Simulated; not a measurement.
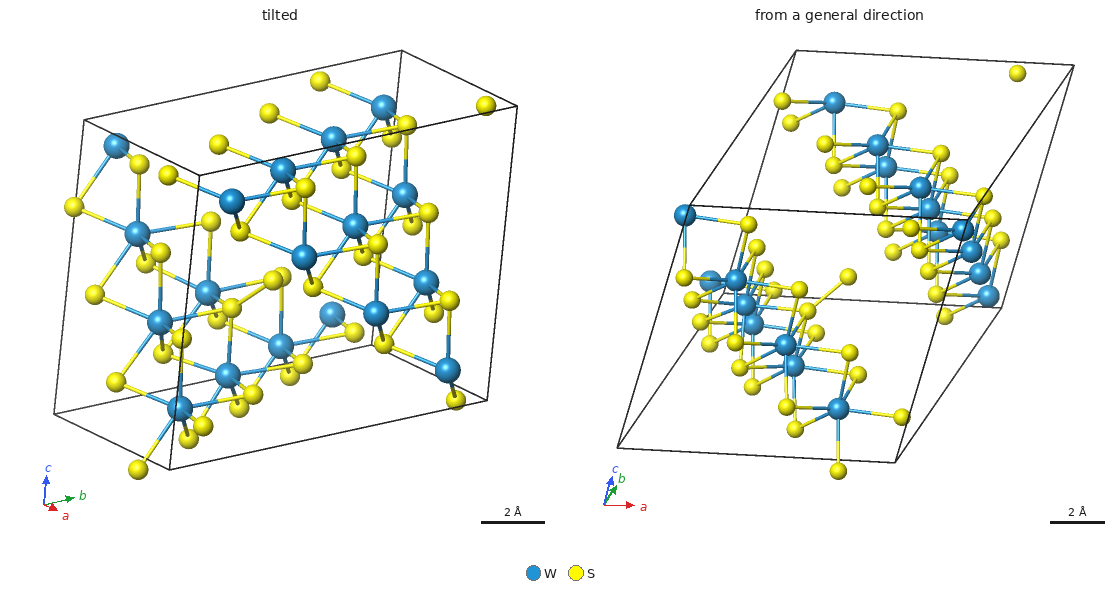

Ball-and-stick drawing of the structure, looking slightly off an axis and from a general direction. Lines trace the edges of the supercell. The host is WS$_{2}$, in a cell of 48 sites, and the cell carries a charge of -2.

Q: Identify the point defect.

A: An interstitial sulfur atom. It is bonded to one S at about 2.0 Å. Some metal-metal contacts may not be counted.

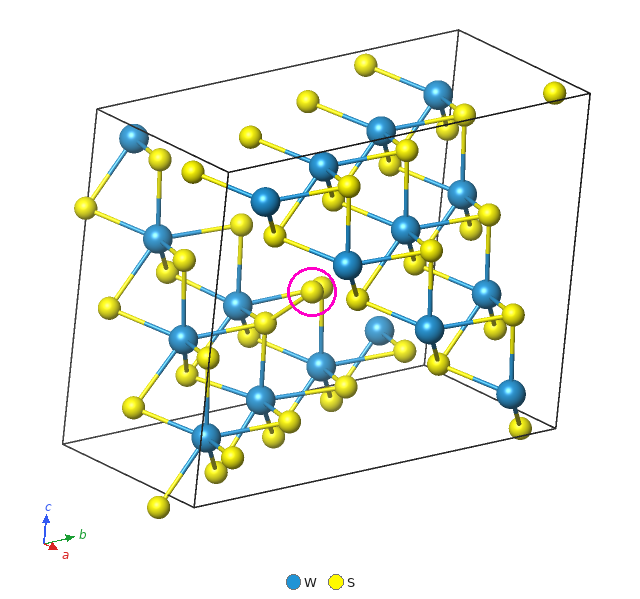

The same cell with a ring at the defect's site.

The atoms were relaxed in the host's cell with DFT PBE, scalar-relativistic, plane waves, PAW.

A run of the PBE relaxation behind this (49 atoms in its input) took 6 min (wall time) on 4 threads of Arm Neoverse V2, with a peak memory of 3.8 GiB. The machine was shared, and the program was a development build.
